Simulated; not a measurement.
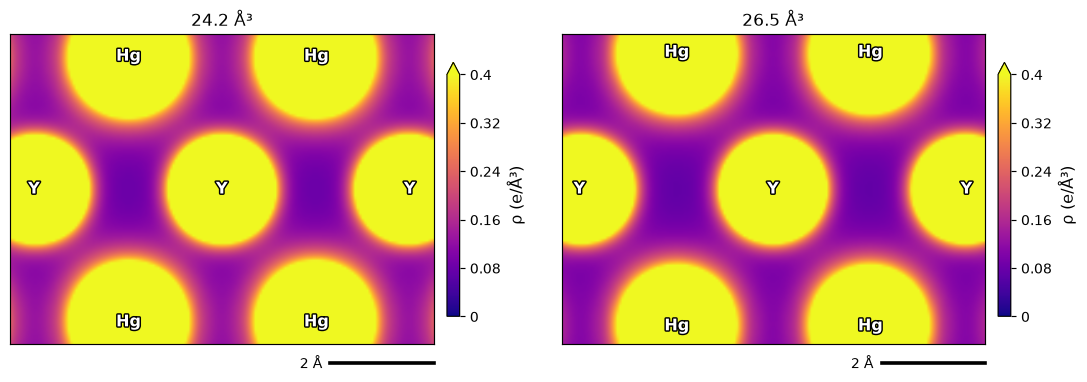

YHg. The valence charge density (pseudo) of cells scaled evenly to different volumes (given per atom above each panel), on the (11̄0) plane of each (indices in the axes of the cell below), at one length scale and on one colour scale.

Computed without spin polarisation.

These are results of DFT, PBE, PAW with the program's default frozen-core files, scalar-relativistic, not measurements.

The largest cell:

```
Y Hg
1.0
     3.75421    0.00000    0.00000
     0.00000    3.75421    0.00000
     0.00000    0.00000    3.75421
Y Hg
1 1
Direct
  0.50000 0.50000 0.50000
  0.00000 0.00000 0.00000
```

| volume (Å³/atom) | Y–Hg contact in the plane (Å) | ρ at its midpoint (e/Å³) | pressure (GPa) | 
| --- | --- | --- | --- |
| 24.21 | 3.156 | 0.173 | 5.1 | 
| 24.96 | 3.189 | ? | ? | 
| 26.46 | 3.251 | 0.151 | −1.4 | 

Q: Estimate the missing row, and compare with the calculation.

A: Over the known rows ln ρ falls by 1.43 per Å of Y–Hg distance (the line through the two), which gives 0.165 e/Å³ at 3.189 Å; the calculation gives 0.165 e/Å³. For the pressure, a straight line in volume between the neighbouring rows gives 2.9 GPa; the calculation gives 2.6, lower because pressure rises ever faster on compression.

Cost: 3 timed runs behind this (inputs of 2 atoms) took 6.3 to 15 s of wall time each, on one thread (processor not recorded). Launch command: `dft run input.yaml --threads 1 --pin off --max-ram 2048MiB --backend cpu --events-out ev --progress --plain --runs-dir out`. The program was a development build.
